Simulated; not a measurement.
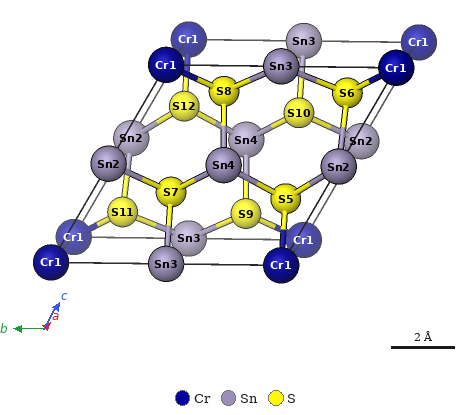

**Figure 1.** The structure as given in the input (ball-and-stick view of the cell of the calculation, seen at an oblique angle; atoms are numbered from 1 in the order of the input).

## Geometry relaxation, with input and output: CrSn₃S₈ (charge +1) (part 1 of 2)

The run: geometry relaxation of CrSn₃S₈ (defect cell, 12 atoms in the cell, total charge +1). Method and program: DFT PBE, scalar-relativistic, plane waves, PAW, spin-polarised.

The structure derives from a Materials Project entry. It belongs to a series of runs on one base structure; here: Cr on a Sn site (a), charge +1, atoms relaxed at the host's cell, started again with a moment of 3 μB. Figures and captions count atoms from 1; the log counts them from 0 in places.

### Input file
```yaml
crystal:
  lattice:
    - [0.0, 0.0, 6.8276761428]
    - [7.406249828, 0.0, 0.0]
    - [-3.703124914, 6.4140004978, 0.0]
  atoms:
    - { symbol: Cr, position: [0.0, 0.0, 0.0], spin: 3.0 }
    - { symbol: Sn, position: [0.0, 0.0, 0.5] }
    - { symbol: Sn, position: [0.0, 0.5, 0.0] }
    - { symbol: Sn, position: [0.0, 0.5, 0.5] }
    - { symbol: S, position: [0.199307422, 0.1547383271, 0.3094766542] }
    - { symbol: S, position: [0.199307422, 0.1547383271, 0.8452616729] }
    - { symbol: S, position: [0.2171858909, 0.6666666667, 0.3333333333] }
    - { symbol: S, position: [0.199307422, 0.6905233458, 0.8452616729] }
    - { symbol: S, position: [0.800692578, 0.3094766542, 0.1547383271] }
    - { symbol: S, position: [0.7828141091, 0.3333333333, 0.6666666667] }
    - { symbol: S, position: [0.800692578, 0.8452616729, 0.1547383271] }
    - { symbol: S, position: [0.800692578, 0.8452616729, 0.6905233458] }
  host:
    lattice:
      - [3.703124914, 0.0, 0.0]
      - [-1.851562457, 3.2070002489, 0.0]
      - [0.0, 0.0, 6.8276761428]
    atoms:
      - { symbol: Sn, position: [0.0, 0.0, 0.0] }
      - { symbol: S, position: [0.3333333333, 0.6666666667, 0.2164499887] }
      - { symbol: S, position: [0.6666666667, 0.3333333333, 0.7835500113] }
total_charge: 1
basis:
  ecutwfc: 420
  xc_grid: 2
kpoints:
  mp_grid: { grid: [2, 2, 2], shift: [0.0, 0.0, 0.0] }
hamiltonian:
  xc: pbe
scf:
  occupations: { method: gaussian, width: 0.01 }
output:
  forces: true
  stress: false
  eigenvalues: true
  populations: true
  charged_corrections:
    defect_position: [0.0, 0.0, 0.0]
    epsilon: [[16.679, 0.0, 0.0], [0.0, 16.679, 0.0], [0.0, 0.0, 3.6595]]
  write_density: true
  write_potential: true
  elf: true
  volumetric_format: npy
magnetization:
  spin_polarized: true
relax:
  adjacent_minimum: "off"
  f_tol: 0.025
  max_steps: 45
```

Hardware: 4 threads of Intel Xeon @ 2.50GHz (Skylake/Cascade Lake), 189 GiB of memory available, shared host.

Launched with:
```bash
dft run input.yaml --threads 4 --pin off --max-ram 10240MiB --backend cpu --events-out ev --progress --plain --runs-dir out
```

### The program's output
```
Engine: dft, x86_64-unknown-linux-gnu
Pseudopotentials: kind: paw
Pseudopotential: Cr, paw, valence charge 14, recommended cutoff 420 eV (normal), Cr.paw
Pseudopotential: Sn, paw, valence charge 14, recommended cutoff 420 eV (normal), Sn.paw
Pseudopotential: S, paw, valence charge 6, recommended cutoff 420 eV (normal), S.paw
Functional definition: PBE
  parameter kappa = 0.804
  parameter beta = 0.06672455060314922
  exchange = pbe_x(kappa = kappa, mu = beta*pi^2/3)
  correlation = pbe_c(beta = beta)
Crystal: 12 atoms, lattice volume = 324.340 Å³
Basis set: ecut = 420 eV, 6347 PW (Γ), exchange–correlation on 96×100×100 points (8 copies of the dense FFT grid, shifted against one another)
Bands: 65, of which v1, the nominal top of the filled ones, is band 52 counted from 1 (51 counted from 0)
Symmetry: 12 space group operations
Space group: P-3m1 (ITA 164), of the structure as read, at distance tolerance 6.9e-5 Å
Magnetic group: BNS 164.85 (UNI 1315), of the structure as read, at distance tolerance 6.9e-5 Å
k-points: 4 of 8
Non-local potential: Cr, projectors of the file, l = 0: 3, l = 1: 2, l = 2: 3, l = 3: 1
Non-local potential: Sn, projectors of the file, l = 0: 2, l = 1: 2, l = 2: 2, l = 3: 2
Non-local potential: S, projectors of the file, l = 0: 2, l = 1: 2, l = 2: 2
PAW form: soft (Blöchl's): semilocal exchange-correlation on the pseudo side does not see the compensation charge
PAW one-centre angular grid: Cr, 590 points (default); XC on 64 Gauss nodes
PAW one-centre angular grid: Sn, 590 points (default); XC on 64 Gauss nodes
PAW one-centre angular grid: S, 110 points (default); XC on 64 Gauss nodes
Initial density: superposition of atomic densities (chi_scale 0.1, normalization cell, long waves kept (reshape's long-wave potential 0.08 eV rms))
Starting moments: Σ|m| = 3 μB on 1 of 12 sites
Initial wavefunctions: pseudopotential atomic-orbital guess
Functional: x = pbe(κ = 0.804, μ = 0.2195149727645171), c = pbe(β = 0.06672455060314922)
SCF iter   1: F=—  HF=-28677.025123 eV  |F-HF|=—  |Δ(HF+E_count)|=         —  Δρ=1.88e-2 (↑1.88e-2 ↓1.88e-2)  dr2=9.85e0  dr2_m=1.11e-1  M=2.836 μB ∫|m|=3.163 μB  β_m=0.30  ethr=3.10e-3  ⟨swp⟩=6.0  Hψ=2020  notcnv=0  defer=6
Mixer restart at iter 1: flushing history
preconditioner: auto → none  [metal: Δε(μ)=0.004 eV  Ē_g=13.494 eV  σ=0.010 eV  W_gap=0.21  n_scr=70 (ndim 8)  ℏωp=20.1 eV  f_vac=0.162  D(μ)=58.22/eV (n_scr^D=996)  sad-step TF]
SCF iter   2: F=—  HF=-28676.071943 eV  |F-HF|=—  |Δ(HF+E_count)|=   9.53e-1  Δρ=1.53e-2 (↑1.29e-2 ↓1.53e-2)  dr2=5.05e0  dr2_m=8.37e-2  M=1.792 μB ∫|m|=3.563 μB  β_m=0.62  ethr=3.10e-3  ⟨swp⟩=2.0  Hψ=646  notcnv=0  defer=16
preconditioner: auto → Resta (q_TF=auto, 2.254 Å⁻¹)  ε∞=3.2  [insulator: Δε(μ)=0.025 eV  Ē_g=13.490 eV  σ=0.010 eV  W_gap=0.72  n_scr=70 (ndim 8)  ℏωp=20.1 eV  f_vac=0.159  D(μ)=24.06/eV (n_scr^D=276)  ε∞_Penn≈3.2]
spin=Collinear: Resta preconditioning applied to the charge; magnetization (m = ρ↑ − ρ↓) channel mixes plain (no charge-response kernel on spin).
SCF iter   3: F=—  HF=-28675.388978 eV  |F-HF|=—  |Δ(HF+E_count)|=   6.83e-1  Δρ=1.19e-2 (↑1.19e-2 ↓7.98e-3)  dr2=3.68e0  dr2_m=2.23e-2  M=1.000 μB ∫|m|=4.352 μB  β_m=0.53  ethr=3.10e-3  ⟨swp⟩=3.0  Hψ=808  notcnv=0  defer=49
SCF iter   4: F=—  HF=-28674.948622 eV  |F-HF|=—  |Δ(HF+E_count)|=   4.40e-1  Δρ=3.42e-3 (↑3.28e-3 ↓3.42e-3)  dr2=1.37e-1  dr2_m=5.12e-3  M=1.000 μB ∫|m|=4.434 μB  β_m=0.59  ethr=3.10e-3  ⟨swp⟩=2.1  Hψ=664  notcnv=0  defer=46
SCF iter   5: F=—  HF=-28674.949203 eV  |F-HF|=—  |Δ(HF+E_count)|=         —  Δρ=4.54e-3 (↑4.54e-3 ↓1.57e-3)  dr2=1.07e-1  dr2_m=1.65e-2  M=1.000 μB ∫|m|=4.209 μB  β_m=0.59  ethr=1.33e-4  ⟨swp⟩=2.5  Hψ=764  notcnv=0  defer=46
Mixer restart at iter 5: flushing history
SCF iter   6: F=—  HF=-28674.977751 eV  |F-HF|=—  |Δ(HF+E_count)|=   2.85e-2  Δρ=4.08e-3 (↑4.08e-3 ↓9.15e-4)  dr2=7.11e-2  dr2_m=1.26e-2  M=1.000 μB ∫|m|=4.446 μB  β_m=0.48  ethr=1.04e-4  ⟨swp⟩=3.1  Hψ=1046  notcnv=0  defer=46
SCF iter   7: F=—  HF=-28674.969894 eV  |F-HF|=—  |Δ(HF+E_count)|=   7.86e-3  Δρ=1.40e-3 (↑1.40e-3 ↓6.98e-4)  dr2=1.43e-2  dr2_m=1.74e-3  M=1.000 μB ∫|m|=4.284 μB  β_m=0.64  ethr=6.90e-5  ⟨swp⟩=3.0  Hψ=1090  notcnv=0  defer=46
SCF iter   8: F=—  HF=-28674.977681 eV  |F-HF|=—  |Δ(HF+E_count)|=   7.79e-3  Δρ=4.29e-4 (↑4.29e-4 ↓1.82e-4)  dr2=1.25e-3  dr2_m=1.59e-4  M=1.000 μB ∫|m|=4.324 μB  β_m=0.73  ethr=1.39e-5  ⟨swp⟩=2.6  Hψ=813  notcnv=0  defer=46
SCF iter   9: F=—  HF=-28674.978322 eV  |F-HF|=—  |Δ(HF+E_count)|=   6.41e-4  Δρ=1.76e-4 (↑1.76e-4 ↓6.58e-5)  dr2=1.93e-4  dr2_m=2.21e-5  M=1.000 μB ∫|m|=4.318 μB  β_m=0.83  ethr=1.22e-6  ⟨swp⟩=2.0  Hψ=778  notcnv=0  defer=46
SCF iter  10: F=—  HF=-28674.978450 eV  |F-HF|=—  |Δ(HF+E_count)|=   1.28e-4  Δρ=3.75e-5 (↑3.75e-5 ↓1.77e-5)  dr2=1.23e-5  dr2_m=1.12e-6  M=1.000 μB ∫|m|=4.311 μB  β_m=0.90  ethr=1.88e-7  ⟨swp⟩=2.0  Hψ=758  notcnv=0  defer=46
SCF iter  11: F=-28674.978460 eV  HF=-28674.978460 eV  |F-HF|=1.50e-7  |Δ(HF+E_count)|=   9.98e-6  Δρ=1.45e-5 (↑1.45e-5 ↓5.22e-6)  dr2=1.48e-6  dr2_m=1.32e-7  M=1.000 μB ∫|m|=4.311 μB  ethr=1.20e-8  ⟨swp⟩=16.8  Hψ=4495  notcnv=0
SCF 1 converged in 11 iterations: F = -28674.978460 eV  dr2 = 1.48e-6
  greatest PAW one-centre occupation: 1.000 electrons in one spin orbital (limit 2), on the Cr atom at site 0 (counted from 0), in its partial waves of l = 0
relax step   1: F+E_penalty+E_count = -28674.97845975 eV  Δ(F+E_penalty+E_count) = +0.000e0 eV  max|allowed force component| = 4.518e-3 eV/Å  Δτ_max = 0.0000 Å  (11 SCF iters, dr2 threshold 1.56e-5 eV, accepted)
Initial density: handed on by an earlier stage of this run
Starting moments: Σ|m| = 3 μB on 1 of 12 sites; this step starts from the density that it was given
Initial wavefunctions: those handed on with the density
iter 1 solved again at ethr=5.86e-10 eV; its pass at ethr=3.10e-3 eV (dr2=6.04e-7 eV) is discarded
SCF iter   1: F=—  HF=-28674.978459 eV  |F-HF|=—  |Δ(HF+E_count)|=         —  Δρ=8.15e-6 (↑8.15e-6 ↓5.08e-6)  dr2=6.03e-7  dr2_m=3.68e-8  M=1.000 μB ∫|m|=4.311 μB  β_m=0.65  ethr=5.86e-10  ⟨swp⟩=1.0  Hψ=1264  notcnv=0
preconditioner: auto → Resta (q_TF=auto, 2.254 Å⁻¹)  ε∞=3.2  [insulator: Δε(μ)=0.021 eV  Ē_g=13.398 eV  σ=0.010 eV  W_gap=0.85  n_scr=70 (ndim 8)  ℏωp=20.1 eV  f_vac=0.197  D(μ)=15.02/eV (n_scr^D=132)  ε∞_Penn≈3.2]
spin=Collinear: Resta preconditioning applied to the charge; magnetization (m = ρ↑ − ρ↓) channel mixes plain (no charge-response kernel on spin).
SCF iter   2: F=—  HF=-28674.978460 eV  |F-HF|=—  |Δ(HF+E_count)|=   7.58e-7  Δρ=6.37e-6 (↑6.37e-6 ↓2.42e-6)  dr2=2.31e-7  dr2_m=3.10e-8  M=1.000 μB ∫|m|=4.311 μB  β_m=0.60  ethr=5.86e-10  ⟨swp⟩=2.0  Hψ=913  notcnv=0
SCF iter   3: F=—  HF=-28674.978460 eV  |F-HF|=—  |Δ(HF+E_count)|=   3.31e-7  Δρ=3.56e-6 (↑3.56e-6 ↓1.62e-6)  dr2=8.96e-8  dr2_m=9.47e-9  M=1.000 μB ∫|m|=4.311 μB  β_m=0.80  ethr=2.24e-10  ⟨swp⟩=2.0  Hψ=905  notcnv=0
SCF iter   4: F=—  HF=-28674.978461 eV  |F-HF|=—  |Δ(HF+E_count)|=   2.16e-7  Δρ=1.48e-6 (↑1.48e-6 ↓6.95e-7)  dr2=1.15e-8  dr2_m=1.53e-9  M=1.000 μB ∫|m|=4.311 μB  β_m=0.77  ethr=8.70e-11  ⟨swp⟩=2.2  Hψ=857  notcnv=0
SCF iter   5: F=-28674.978461 eV  HF=-28674.978461 eV  |F-HF|=6.66e-8  |Δ(HF+E_count)|=   1.39e-8  Δρ=2.77e-6 (↑2.77e-6 ↓5.73e-7)  dr2=7.26e-8  dr2_m=4.37e-9  M=1.000 μB ∫|m|=4.311 μB  ethr=1.11e-11  ⟨swp⟩=7.5  Hψ=3167  notcnv=0
SCF 2 converged in 5 iterations: F = -28674.978461 eV  dr2 = 7.26e-8
relax step   2: F+E_penalty+E_count = -28674.97846061 eV  Δ(F+E_penalty+E_count) = -8.645e-7 eV  max|allowed force component| = 4.403e-3 eV/Å  Δτ_max = 0.0000 Å  (5 SCF iters, accepted)
```

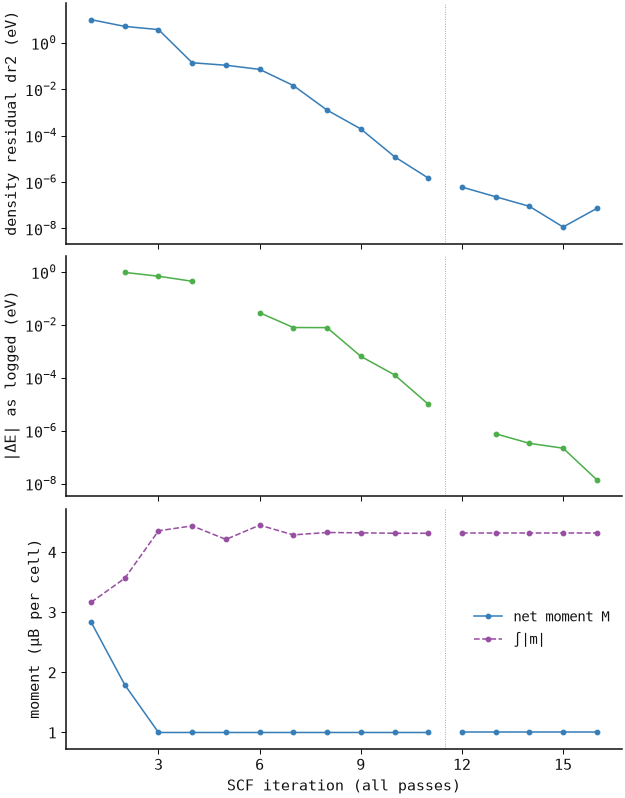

**Figure 2.** Convergence of the self-consistent field: density residual dr2, size of the energy change and magnetic moment against the SCF iteration. The dotted lines part the SCF passes of the relaxation: geometry steps, rejected trials and re-solves on a re-selected basis. The passes take 11 and 5 iterations. The net moment goes from 2.8 to 1.0 μB per cell.

```
SCF converged after 5 iterations
Magnetization: 1.0000 μB (52.0000 up, 51.0000 down)
Absolute magnetization: 4.3018 μB (∫|ρ↑−ρ↓|, with the PAW one-centre terms)
Spin contamination: 1.3665 ħ² per cell (⟨S²⟩ above its minimum at these occupations)
Per-site moments (μB) at R_I (Å): [(2.239762734868093, 0.992742211829909), (0.02217373779067378, 1.073290023747213), (0.022173737790674, 1.0732900237472132), (0.02217373779067392, 1.0732900237472134), (-0.17263418904918085, 0.9927422118299092), (-0.17263418904918107, 0.9927422118299094), (-0.07141612926591465, 1.073290023747213), (-0.1726341890491808, 0.9927422118299092), (-0.1726341890491807, 0.992742211829909), (-0.07141612926591462, 1.0732900237472132), (-0.172634189049181, 0.992742211829909), (-0.17263418904918076, 0.992742211829909)]
Free energy (F): -28674.978461 eV
Harris-Foulkes:  -28674.978461 eV  (|F-HF|=6.66e-8)
Internal energy: -28674.977704 eV  (E = F + TS)
E sigma→0 (E₀):  -28674.978082 eV
Entropy (-TS):   -0.000757 eV (-0.063 meV/atom)
Fermi energy:    3.863609 eV
--- Per-component energies (eV) ---
  E_band       = -925.678843
  E_kinetic    = 1732.251883
  E_local      = -9984.911358  (includes V_loc(G=0)·N_el)
  E_nonlocal   = 215.117775
  E_hartree    = 4810.228520
  E_xc         = -2042.599434
  E_vxc        = -1138.641354  (∫ρ·V_xc dr)
  E_paw        = -18422.616889  (= ΣΔE_a)
  E_vpaw       = -1369.940278  (= ΣTr[D̂ρ^β])
  E_aug_tail   = 0.000383  (compensation charges beyond the density's cutoff)
  E_ewald      = -4982.448583
  E_smearing   = -0.000757  (= −TS)
  E_closure    = 0.000000  (closes the sum)
  E_deformation_potential = 10.798913  (in the stress; not in F)
  Σ components = -28674.978461   (vs F -28674.978461, Δ=0.00e0)
--- Forces (eV/Å), atoms counted from 1 ---
  atom   1  Cr     0.00000000     0.00000000     0.00000000
  atom   2  Sn    -0.00000000    -0.00000000    -0.00000000
  atom   3  Sn    -0.00000000    -0.00000000     0.00000000
  atom   4  Sn    -0.00000000     0.00000000     0.00000000
  atom   5  S      0.00000000     0.00025738     0.00323332
  atom   6  S      0.00022290    -0.00012869     0.00323332
  atom   7  S      0.00000000     0.00000000     0.00440336
  atom   8  S     -0.00022290    -0.00012869     0.00323332
  atom   9  S      0.00022290     0.00012869    -0.00323332
  atom  10  S      0.00000000    -0.00000000    -0.00440336
  atom  11  S     -0.00022290     0.00012869    -0.00323332
  atom  12  S     -0.00000000    -0.00025738    -0.00323332
  max |Σ_I F_I| component: 9.11e-18 eV/Å
--- Charged-cell corrections in eV (Makov–Payne, q = +1.000 e, ε = [16.679, 16.679, 3.659]) ---
  F (periodic)     = -28674.978461  (uncorrected; the corrections below are reported, never added to it)
  E_corr1          = +0.228154  (monopole, q²α_M/2ε̄L, of the cell on which ε is isotropic)
  F Makov-Payne    = -28674.750307  (F + E_corr1; no measured alignment; for a localised charge, not one spread in a band: unchecked)
  no potential alignment in this run, which stands beside a crystal: run the host's input off dft write-host-input, and read the two finished runs by dft place-levels (neither reads a slab, a wire or a sheet, whose cell leaves a vacuum)
--- Band table (eV; the first three rows and the last of 8) ---
```

Run time: the PBE relaxation behind this (12 atoms in its input) needed 18 s on 4 threads of Intel Xeon at 2.5 GHz (Skylake/Cascade Lake). The machine was shared, so the time is rough. The program was a development build.
